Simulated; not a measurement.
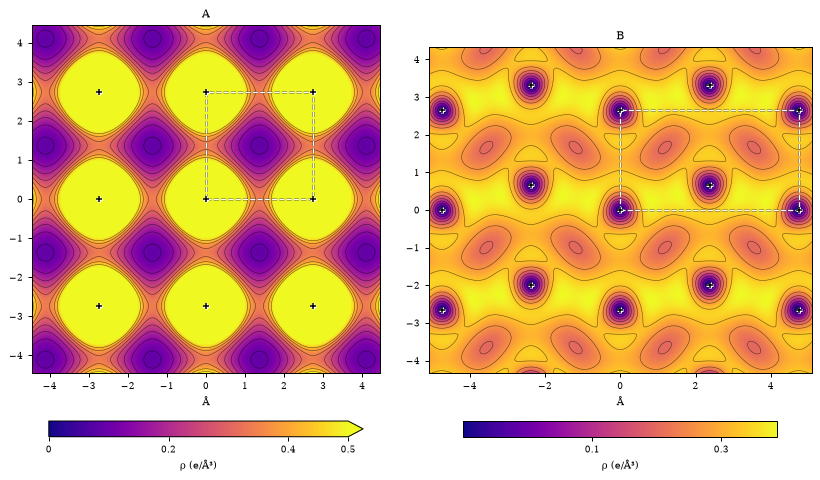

The valence electron density of 2 systems, each on a plane through atoms (crosses mark nuclei in the plane).

Level of theory: Kohn-Sham DFT of a periodic cell, PBE0, built-in PAW.

System 1: Si, the (100) plane of the conventional cell. Space group I4₁/amd; a cell that goes back to a database of computed crystals (as listed there, or changed since), not necessarily the ambient phase.

```
Si
1.0
     4.74274    0.00000    0.00000
     0.00000    4.74274    0.00000
     0.00000    0.00000    2.65853
Si
4
Direct
  0.00000 0.00000 0.50000
  0.50000 0.50000 0.00000
  0.50000 0.00000 0.25000
  0.00000 0.50000 0.75000
```

System 2: As, the (100) plane of the conventional cell. Space group Pm-3m; a cell that goes back to a database of computed crystals (as listed there, or changed since), not necessarily the ambient phase.

```yaml
crystal:
  lattice:
    - [2.73926, 0.00000, 0.00000]
    - [0.00000, 2.73926, 0.00000]
    - [0.00000, 0.00000, 2.73926]
  atoms:
    - { symbol: As, position: [0.50000, 0.50000, 0.50000] }
```

### Which map belongs to which system?

Panel A is system 2, As: the plane holds As. As–As (2.74 Å): ρ is about 0.34 e/Å³ halfway. Panel B is system 1, Si: the plane holds Si. Si–Si (2.46 Å): ρ at the midpoint is about 0.46 e/Å³.

Two timed runs behind this (PBE0 single point) needed 30 s of wall time each, on 2 threads of Intel Xeon at 2.5 GHz (Skylake/Cascade Lake). Launch command: `dft run input.yaml --threads 2 --pin off --max-ram 5632MiB --backend cpu --events-out ev --progress --plain --runs-dir out`. The hosts were shared, so the times are rough. The program was a development build.
